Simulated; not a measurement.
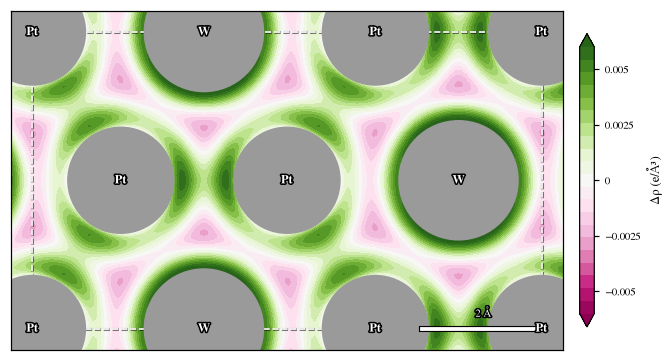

Pt2W: difference of two self-consistent densities at the same geometry, ρ(LDA) − ρ(PBE), on the (110) plane of the conventional cell. Grey discs cover the cores, where the PAW densities can't be compared. Cores are masked to 0.9 Å (Pt) and 1.0 Å (W).

Space group Immm. Spin-orbit coupling, left out here, splits and shifts the levels of such heavy elements, by tenths of an eV up to several eV. The cell comes from a database of computed structures, not from a measurement.

Both runs: unnamed code, scalar-relativistic, plane waves and PAW, same cutoff, k-points and PAW files (made with PBE).

**What differs between the two levels of theory?**

Against PBE, and outside the masked cores, the largest gain lies at the edge of the masked core of W, and the largest loss, 0.005 e/Å³, lies 1.6 Å from a tungsten nucleus and 1.8 Å from a platinum one.
- Bader charges are Pt −0.55 and W +1.10 e with PBE and Pt −0.53 and W +1.07 e with LDA. Among metals such charges hang on how the charge between the atoms is shared out.
- At this volume the pressure is 5 GPa with PBE and −11 GPa with LDA.

Run times: 54 s (LDA) and 62 s (base cell), on 1 thread of Arm Neoverse V1 (shared host).
